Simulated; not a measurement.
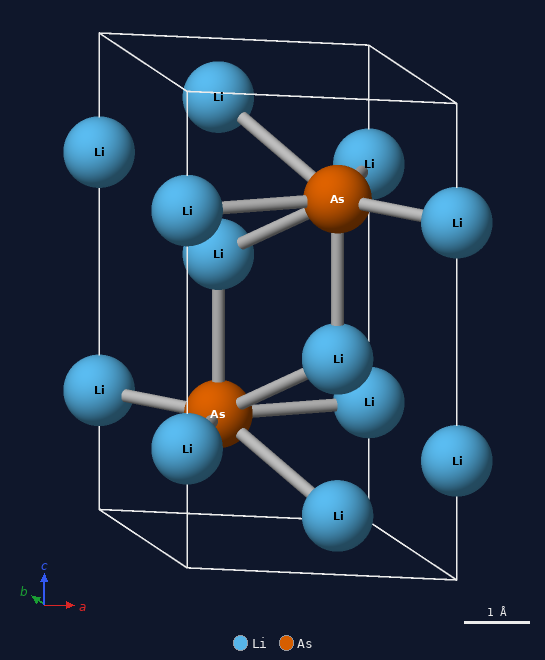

A ball-and-stick rendering, viewed slightly off an axis. The box is the conventional unit cell; atoms on or close to its faces, edges and corners are drawn wherever they repeat.

The box has a = 4.25 Å, b = 4.25 Å, c = 7.55 Å, α = 90.00°, β = 90.00°, γ = 120.00°.

> What composition does the cell have?

Li3As. The cell holds 6 Li, 2 As, counting shared atoms by their share.

> Which of the 230 space groups is it?

P6_3/mmc (No. 194), with Li on 2b, Li on 4f and As on 2c.

> Describe the connectivity.

The bonds build a three-dimensional framework.

It goes back to a structure listed in the Materials Project. It is drawn as it came out of a relaxation with DFT PBE+D3(BJ), scalar-relativistic, plane waves, PAW.

Time and hardware: the PBE+D3(BJ) cell relaxation behind this (8 atoms in its input) needed 55 s on one thread of Arm Neoverse V1, with a peak memory of 0.44 GiB. The host was shared with other jobs. The program was a development build.
